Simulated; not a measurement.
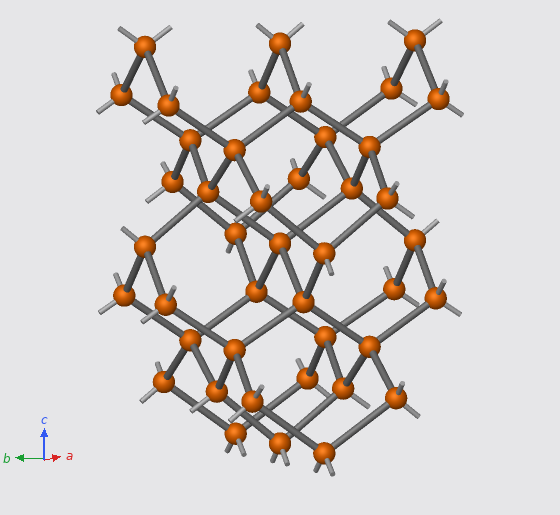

A cut-out of a periodic net derived from a crystal structure. Nodes are coloured by topological kind. Edges to nodes outside the piece are drawn as stubs.

Classify the net: periodicity, connectivity, name.

Answer. A uninodal 4-connected, three-periodic net. It is the dia net, known from diamond, zinc blende and cristobalite.

Give point symbol and coordination sequence.

Answer. 6⁶, sequence 4, 12, 24, 42, 64.

Origin of the net. The compound is Cu₃SbS₄ (space group I-42m, No. 121), taken as coordinates from a relaxation with the program, DFT, PBEsol, plane waves, PAW. Bonds are taken as Cu–S below 2.5 Å and S–Sb below 2.8 Å; no other contact counts. Atoms with one bond or none are removed and atoms with two bonds are replaced by edges, until no such atom is left. Cu, Sb and S are 4-connected nodes.

Run time: the PBEsol relaxation behind this (8 atoms in its input) took 37 s (wall time) on 4 threads of Arm Neoverse V2, with a peak memory of 0.66 GiB. The host was shared, and the program was a development build.
